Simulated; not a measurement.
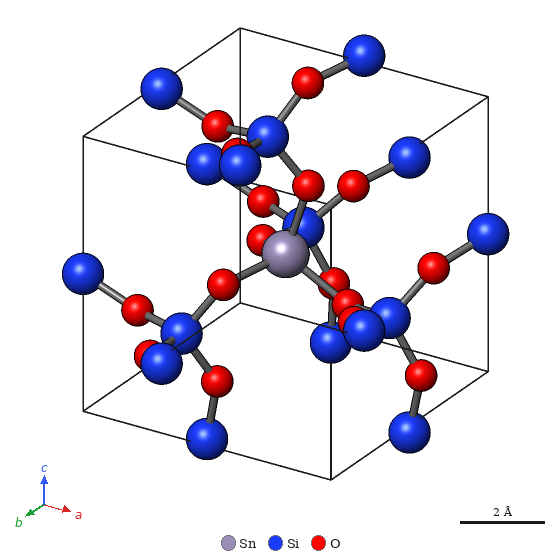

The image is a ball-and-stick drawing of a crystal, viewed from a general direction. The supercell is drawn as a box. The host is SiO₂, in a cell of 24 sites, and the cell is neutral.

Spot the defect.

Answer. Tin on a silicon site (a substitutional impurity). It is bonded to four O in a tetrahedral arrangement at about 1.9 Å.

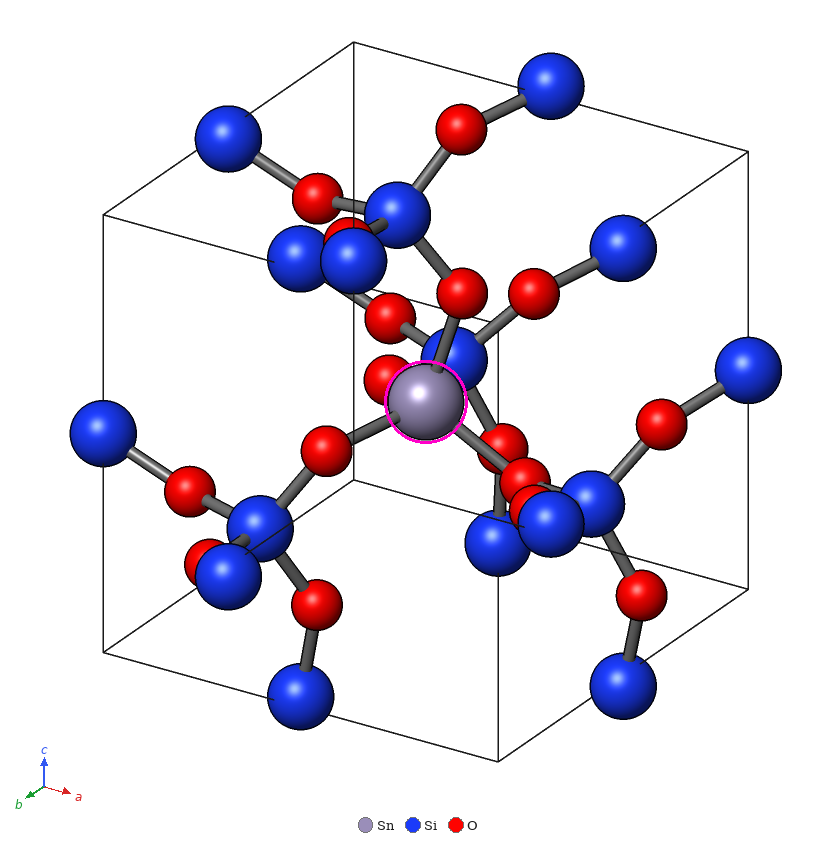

The same cell with a ring at the defect's site.

The atoms were relaxed in the host's cell with DFT PBEsol, scalar-relativistic, plane waves, PAW.

Time and hardware: the PBEsol relaxation behind this (24 atoms in its input) took 7.9 s (wall time) on 8 threads of Arm Neoverse V2, with a peak memory of 0.53 GiB. The machine was shared with other jobs. The program was a development build.
